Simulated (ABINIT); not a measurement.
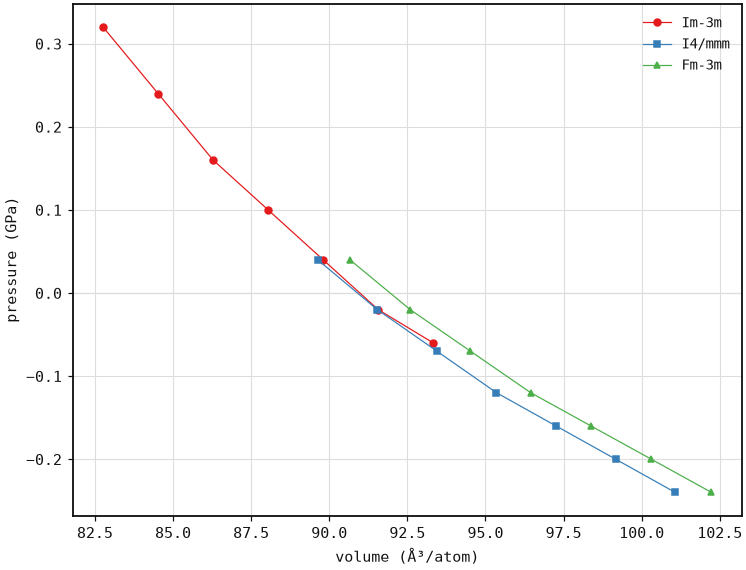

The figure shows the pressure against volume, with one curve for each structure, for Rb.

Method: plane-wave DFT, no spin polarisation; energies at scaled volumes of the given cell, shape and fractions fixed, counted from the fit's minimum, third-order Birch-Murnaghan fit (ABINIT 10.8.3). Level: PBE.

| setting | value |
| --- | --- |
| occupations | Fermi–Dirac |
| smearing width | 0.05 eV |
| potentials | JTH PAW PBE v2.0 |
| wave cutoff | 435.4 eV |

Settings that differ: Im-3m: k mesh 7×7×7; I4/mmm: k mesh 7×7×7; Fm-3m: k mesh 6×6×6.

Question: For Im-3m: what does the pressure do across the range?

Answer: It falls from 0.32 GPa at volume 82.76 Å³/atom to −0.06 GPa at 93.33 Å³/atom, and changes sign near 91.0 Å³/atom.

Question: For I4/mmm: what does the pressure do across the range?

Answer: It falls from 0.04 GPa at volume 89.6 Å³/atom to −0.24 GPa at 101.1 Å³/atom, and changes sign near 90.9 Å³/atom.

Question: For Fm-3m: read off the course of the pressure.

Answer: It falls from 0.04 GPa at volume 90.7 Å³/atom to −0.24 GPa at 102.2 Å³/atom, and changes sign near 91.9 Å³/atom.

Keep in mind: pressures at fixed basis lie under the slope of the energies.

Cost: 3 timed runs behind this (PBE equation of state) took 57 s to 2.3 min of wall time each, on one thread of various Arm Neoverse and Intel Xeon processors. Launch command: `abinit run.abi > log 2>&1`. The hosts were shared with other jobs, which can slow a run.
